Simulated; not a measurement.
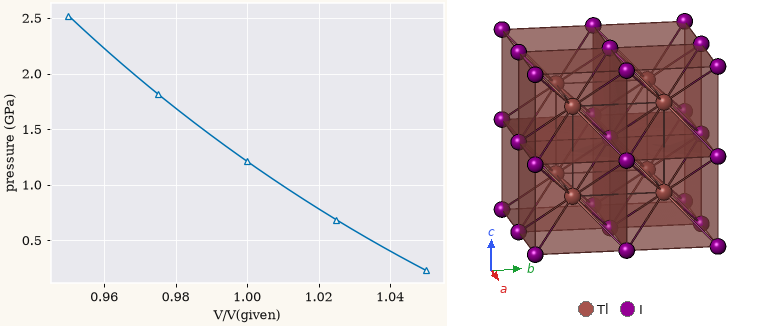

The figure shows the pressure against V/V(given) for TlI, space group Pm-3m (No. 221). The conventional cell is drawn beside the plot.

Cell as given: a = 4.198 Å, b = 4.198 Å, c = 4.198 Å, α = 90.00°, β = 90.00°, γ = 90.00°; 2 atoms.

Computed with an electronic-structure code: periodic Kohn-Sham DFT of a crystal at fixed atoms, scaled to the stated factor times the given cell; pressure positive in compression. Level: PBE, no spin-orbit coupling.

- method: frozen-core PAW
- relativity: scalar
- k mesh: 6×6×6
- occupations: Fermi–Dirac
- smearing width: 0.03 eV
- wave cutoff: 420 eV
- PAW set: soft_2

V(given) is 36.99 Å³/atom.

### Read off the course of the pressure.

It falls from 2.522 GPa at V/V(given) 0.950 to 0.231 GPa at 1.050.

Keep in mind: no spin-orbit coupling on heavy atoms; the volumes run don't bracket the minimum of the energy, so any equilibrium value is extrapolated.

Cost: 5 timed runs behind this (inputs of 2 atoms) needed 3.9 to 13 s of wall time each (median 3.9 s), on one thread of Arm Neoverse V1. The hosts were shared, and the program was a development build.
